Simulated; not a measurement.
# Run report: Ga7As9, geometry relaxation (part 3 of 3)

The same run, continued: Ga7As9 (defect cell, 16 atoms in the cell); DFT PBE, scalar-relativistic, plane waves, PAW, no spin polarisation; cutoff 420 eV, 3×3×3 k-mesh, Gaussian smearing of 0.02 eV. The structure derives from an entry of the Crystallography Open Database.

Geometry of the input (Å; fractional positions):
```
0.0000  5.7454  -5.7454
5.7454  5.7454  0.0000
5.7454  0.0000  -5.7454
As 0.5063  0.5145  -0.0134
Ga 0.5000  -0.0000  0.0000
Ga 1.0000  0.5000  0.0000
Ga 1.0000  -0.0000  0.0000
Ga 0.5000  0.5000  0.5000
Ga 0.5000  -0.0000  0.5000
Ga 1.0000  0.5000  0.5000
Ga 1.0000  -0.0000  0.5000
As 0.3721  0.3739  0.3711
As 0.3750  0.8750  0.3750
As 0.8750  0.3750  0.3750
As 0.8750  0.8750  0.3750
As 0.3716  0.3823  0.8760
As 0.3695  0.8753  0.8750
As 0.8637  0.3758  0.8852
As 0.8750  0.8750  0.8750
```

**Output, continued**
```
--- Relaxed structure (7 steps of the walk, 5 accepted, 0 SCFs on fresh bases) ---
  F+E_penalty+E_count = -70190.03673405 eV   max|allowed force component| = 3.312e-3 eV/Å
  atoms:
    - { symbol: As, position: [0.4990396457092414, 0.5137681016080327, -0.013028754293807704] }
    - { symbol: Ga, position: [0.5004225161628665, -0.0007236447929990786, 0.004624456208749295] }
    - { symbol: Ga, position: [0.9963397516574184, 0.5006219276142705, 0.0056414147034091755] }
    - { symbol: Ga, position: [0.9945601679229095, -0.0007988859356272138, 0.0045929652620289585] }
    - { symbol: Ga, position: [0.5000484142688985, 0.49910571726740366, 0.4988807482048847] }
    - { symbol: Ga, position: [0.5017134736486801, 0.00038845159546169183, 0.494969228948599] }
    - { symbol: Ga, position: [1.0009130805558375, 0.49904406824703373, 0.4988795090058176] }
    - { symbol: Ga, position: [0.9988742934017052, -0.0010442111268584853, 0.5021922558546914] }
    - { symbol: As, position: [0.3760673296068337, 0.37329674617436065, 0.37356336461706435] }
    - { symbol: As, position: [0.3731446359070673, 0.873072948624483, 0.37751099193483756] }
    - { symbol: As, position: [0.8736426200552101, 0.3729432212430436, 0.37862994818171564] }
    - { symbol: As, position: [0.8750923659429072, 0.8730714787144384, 0.377537648082909] }
    - { symbol: As, position: [0.36826878813194786, 0.3706258938232768, 0.8735219166236593] }
    - { symbol: As, position: [0.36478995851618967, 0.9032822393542934, 0.8660221808710328] }
    - { symbol: As, position: [0.8865074913203997, 0.3705684730128658, 0.8735895405966151] }
    - { symbol: As, position: [0.873757351491888, 0.8744936284765218, 0.8767486656977935] }
```

**Trajectory as extended XYZ (Å, eV, eV/Å), 6 of the 7 frames kept, from step=1 to step=7**
```
16
Lattice="0.0000 5.7454 -5.7454 5.7454 5.7454 0.0000 5.7454 0.0000 -5.7454" Properties=species:S:1:pos:R:3:forces:R:3 step=1 energy=-70189.65472
As    2.8787    5.8648   -2.8317    0.2180  -1.1391  -0.0204
Ga    0.0000    2.8727   -2.8727    0.1095   0.0575   0.0248
Ga    2.8727    8.6181   -5.7454    0.2405  -0.0650   0.0388
Ga    0.0000    5.7454   -5.7454    0.1518  -0.3363   0.1491
Ga    5.7454    5.7454   -5.7454   -0.1113   0.0121   0.1472
Ga    2.8727    2.8727   -5.7454   -0.1804  -0.0011   0.0734
Ga    5.7454    8.6181   -8.6181    0.1882  -0.2276   0.0899
Ga    2.8727    5.7454   -8.6181    0.0014   0.0143  -0.0022
As    4.2803    4.2860   -4.2699    0.3796  -0.0103  -0.5492
As    7.1817    7.1817   -4.3090   -0.0309  -0.0340   0.0269
As    4.3090    7.1817   -7.1817    0.0338  -0.0567  -0.0131
As    7.1817   10.0544   -7.1817    0.0384  -0.0244  -0.0551
As    7.2292    4.3312   -7.1677   -0.6852  -0.5082   0.2040
As   10.0561    7.1518   -7.1502    0.8355   1.1571   0.6317
As    7.2449    7.1213  -10.0482   -1.1829   1.1733  -0.8213
As   10.0544   10.0544  -10.0544   -0.0060  -0.0111   0.0755
16
Lattice="0.0000 5.7454 -5.7454 5.7454 5.7454 0.0000 5.7454 0.0000 -5.7454" Properties=species:S:1:pos:R:3:forces:R:3 step=2 energy=-70190.00896
As    2.8757    5.8247   -2.8429    0.1038  -0.3887   0.0287
Ga    0.0172    2.8752   -2.8995   -0.0427  -0.0293   0.1792
Ga    2.9088    8.6153   -5.7502   -0.0595  -0.0291   0.0252
Ga    0.0066    5.7071   -5.7387    0.0211   0.0942   0.0046
Ga    5.7457    5.7629   -5.7363    0.0168  -0.1003  -0.0277
Ga    2.8407    2.8786   -5.7256    0.1023  -0.0366  -0.0402
Ga    5.7427    8.6151   -8.5921    0.0225  -0.0228  -0.0748
Ga    2.8778    5.7404   -8.6139    0.0058  -0.0140   0.0126
As    4.3433    4.2711   -4.3405   -0.1415   0.0737   0.0859
As    7.1850    7.1655   -4.2974    0.0180   0.0426  -0.0353
As    4.3162    7.1646   -7.1840   -0.0215   0.0612   0.0219
As    7.1910   10.0488   -7.1899   -0.0476   0.0127   0.0685
As    7.1498    4.2646   -7.1343    0.0036   0.0012  -0.0680
As   10.1151    7.2433   -7.1109    0.1934   0.2017   0.1405
As    7.1547    7.2178  -10.0900   -0.1961   0.1347  -0.2379
As   10.0547   10.0500  -10.0389    0.0220  -0.0013  -0.0834
16
Lattice="0.0000 5.7454 -5.7454 5.7454 5.7454 0.0000 5.7454 0.0000 -5.7454" Properties=species:S:1:pos:R:3:forces:R:3 step=3 energy=-70189.98045 accepted=F
As    2.9397    5.8328   -2.7209   -0.2542   0.1516  -0.2477
Ga    0.0180    2.8743   -2.9072    0.0437   0.0194  -0.3583
Ga    2.8818    8.5893   -5.7588   -0.0094  -0.0007  -0.0743
Ga    0.0278    5.7098   -5.7333   -0.0301  -0.2452  -0.0478
Ga    5.7261    5.7274   -5.7548   -0.0623   0.0036   0.0187
Ga    2.8479    2.8875   -5.7312   -0.1413   0.0460   0.0367
Ga    5.7312    8.6048   -8.6313   -0.0849   0.0397  -0.0317
Ga    2.8694    5.7253   -8.6353    0.0067   0.0307   0.0173
As    4.2479    4.3154   -4.2940    0.3008   0.0286   0.0621
As    7.1768    7.1654   -4.3286    0.0087  -0.1479   0.0179
As    4.3022    7.1668   -7.1988    0.0362  -0.0920  -0.0427
As    7.1701   10.0390   -7.1932    0.0757  -0.0236  -0.1668
As    7.1422    4.2337   -7.1798    0.1686   0.2043   0.2930
As   10.2506    7.3525   -7.0124   -0.2592  -0.1574  -0.0166
As    7.1370    7.1858  -10.1251    0.3222   0.1180   0.4340
As   10.0565   10.0353  -10.0804   -0.1213   0.0247   0.1061
16
Lattice="0.0000 5.7454 -5.7454 5.7454 5.7454 0.0000 5.7454 0.0000 -5.7454" Properties=species:S:1:pos:R:3:forces:R:3 step=5 energy=-70190.02175 accepted=F
As    2.8299    5.8393   -2.7383    0.1104   0.0258  -0.0705
Ga    0.0263    2.8579   -2.9015   -0.0121   0.0081  -0.0164
Ga    2.9324    8.5848   -5.7622    0.0875   0.0345  -0.0111
Ga    0.0378    5.7008   -5.7464   -0.0173  -0.0614  -0.0309
Ga    5.7251    5.7365   -5.7380   -0.0243  -0.0400   0.0403
Ga    2.8421    2.8944   -5.7246    0.0283   0.0423   0.0184
Ga    5.7323    8.6241   -8.6490   -0.0221   0.0499  -0.0693
Ga    2.8877    5.7325   -8.6350   -0.0062  -0.0090   0.0062
As    4.2369    4.3520   -4.2766    0.1238  -0.0890  -0.0190
As    7.1883    7.1567   -4.3167   -0.0148  -0.0161  -0.0420
As    4.3326    7.1617   -7.2169    0.0317  -0.0228   0.0162
As    7.1878   10.0423   -7.2177    0.0074  -0.0466   0.0075
As    7.1436    4.2083   -7.1107   -0.0943   0.1063   0.0038
As   10.1853    7.2936   -7.0456   -0.1062   0.0027  -0.0550
As    7.1620    7.2185  -10.1451   -0.0896   0.0421   0.2187
As   10.0748   10.0414  -10.0608   -0.0023  -0.0267   0.0032
16
Lattice="0.0000 5.7454 -5.7454 5.7454 5.7454 0.0000 5.7454 0.0000 -5.7454" Properties=species:S:1:pos:R:3:forces:R:3 step=6 energy=-70190.03670
As    2.8805    5.8187   -2.7960   -0.0001  -0.0034   0.0057
Ga    0.0213    2.8717   -2.9015    0.0005   0.0011   0.0022
Ga    2.9066    8.6008   -5.7558   -0.0025   0.0025  -0.0031
Ga    0.0213    5.7090   -5.7394   -0.0004   0.0022  -0.0016
Ga    5.7343    5.7409   -5.7401    0.0034  -0.0009  -0.0004
Ga    2.8455    2.8847   -5.7267    0.0010  -0.0025  -0.0007
Ga    5.7343    8.6167   -8.6149   -0.0023   0.0021   0.0004
Ga    2.8788    5.7334   -8.6236   -0.0003   0.0020  -0.0010
As    4.2945    4.3019   -4.3087   -0.0040   0.0073   0.0003
As    7.1847    7.1606   -4.3122   -0.0026  -0.0010  -0.0022
As    4.3168    7.1629   -7.1938   -0.0001  -0.0027   0.0029
As    7.1848   10.0446   -7.1965    0.0014  -0.0014   0.0025
As    7.1496    4.2474   -7.1371   -0.0010  -0.0018   0.0025
As   10.1653    7.2850   -7.0708   -0.0008   0.0024  -0.0045
As    7.1468    7.2218  -10.1107    0.0061  -0.0010  -0.0059
As   10.0599   10.0450  -10.0574    0.0016  -0.0048   0.0030
16
Lattice="0.0000 5.7454 -5.7454 5.7454 5.7454 0.0000 5.7454 0.0000 -5.7454" Properties=species:S:1:pos:R:3:forces:R:3 step=7 energy=-70190.03673
As    2.8769    5.8190   -2.7923    0.0020   0.0032  -0.0028
Ga    0.0224    2.8710   -2.9017   -0.0017   0.0011  -0.0001
Ga    2.9087    8.6006   -5.7568    0.0026  -0.0004   0.0015
Ga    0.0218    5.7095   -5.7405    0.0014  -0.0013   0.0002
Ga    5.7338    5.7405   -5.7392   -0.0010   0.0000  -0.0002
Ga    2.8460    2.8848   -5.7263    0.0006   0.0017  -0.0021
Ga    5.7335    8.6178   -8.6169    0.0020   0.0003  -0.0004
Ga    2.8793    5.7329   -8.6242    0.0001  -0.0026   0.0016
As    4.2910    4.3054   -4.3069    0.0019  -0.0032   0.0016
As    7.1851    7.1600   -4.3128    0.0013  -0.0007   0.0005
As    4.3181    7.1621   -7.1948   -0.0009   0.0020  -0.0011
As    7.1852   10.0439   -7.1968   -0.0014   0.0009  -0.0014
As    7.1481    4.2452   -7.1346   -0.0015  -0.0010   0.0007
As   10.1653    7.2856   -7.0715   -0.0011  -0.0015   0.0006
As    7.1482    7.2224  -10.1124   -0.0030   0.0001   0.0033
As   10.0616   10.0444  -10.0573   -0.0014   0.0014  -0.0020
```

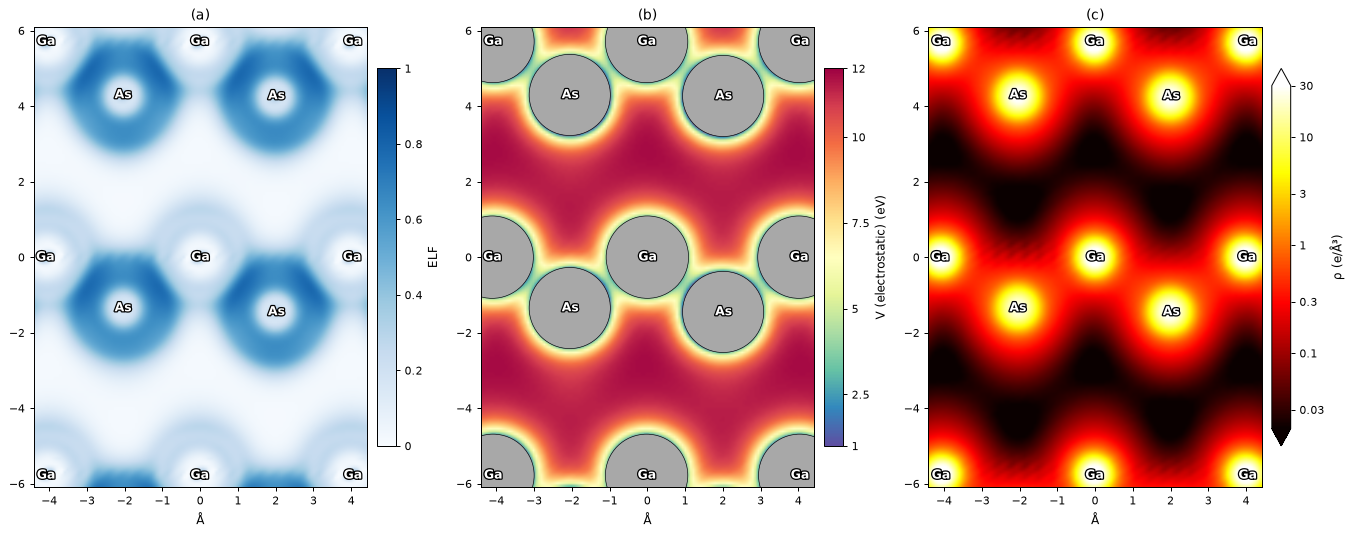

**Figure 1.** (a) electron localisation function; (b) electrostatic potential energy of an electron; (c) valence pseudo-density on the (011̄) plane of the calculation cell. Grey discs, where drawn, cover atomic cores. The plane passes through Ga and As nuclei. Ga–As (2.46 Å): ρ is about 0.48 e/Å³ halfway; the ELF peaks at about 0.75 between the atoms (a shared electron pair). Away from the nuclei the density in this plane falls to 0.01 e/Å³ at its lowest. Outside the cores the potential energy rises away from the atoms and is highest about 2.5 Å from the nearest atoms; outside the discs it spans about 11 eV, and its zero is arbitrary. Core electrons are frozen (PAW), so the fields are smoothed inside the atomic spheres.

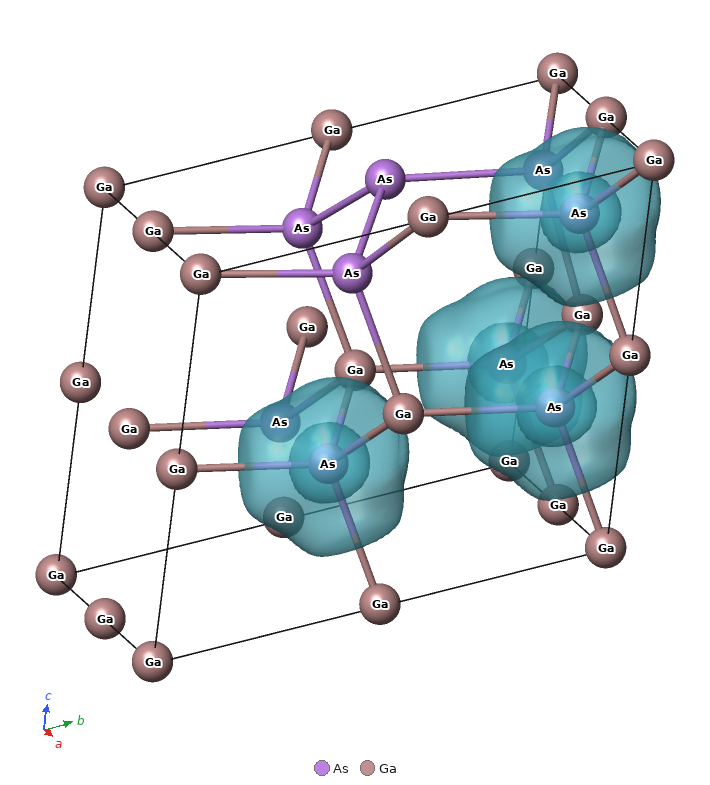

**Figure 2.** Isosurface of the electron localisation function at 0.55 (cyan), seen slightly off an axis. Only the valence region is drawn (cores and ρ < 0.01 e/Å³ removed). Sticks mark near contacts. The outline is the calculation cell. As–As (2.57 Å): the ELF peaks at about 0.70 between the atoms.

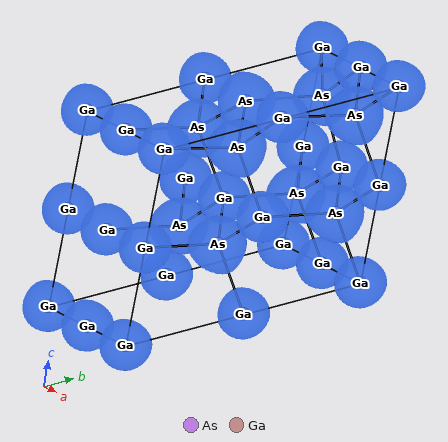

**Figure 3.** Isosurface of the valence charge density (pseudo) at 0.6 e/Å³ (blue), seen slightly off an axis. Sticks mark near contacts. The outline is the calculation cell. At this value the density breaks into separate islands; it holds about 75 % of the electrons treated as valence (semicore included). It is pinched off along the Ga–As (2.46 Å) and As–As (2.57 Å) contacts. On the grid the lowest density along these lines, outside the cores, is 0.46 e/Å³ (Ga–As, 2.46 Å) and 0.46 e/Å³ (As–As, 2.57 Å).

Timing: a run of the PBE relaxation behind this (16 atoms in its input) needed 4.6 min of wall time on 2 threads of Intel Xeon 6975P-C (Granite Rapids), with a peak memory of 1.4 GiB. The command was `dft run input.yaml --threads 2 --pin off --max-ram 5120MiB --backend cpu --events-out ev --progress --plain --runs-dir out`. The host was shared, and the program was a development build.
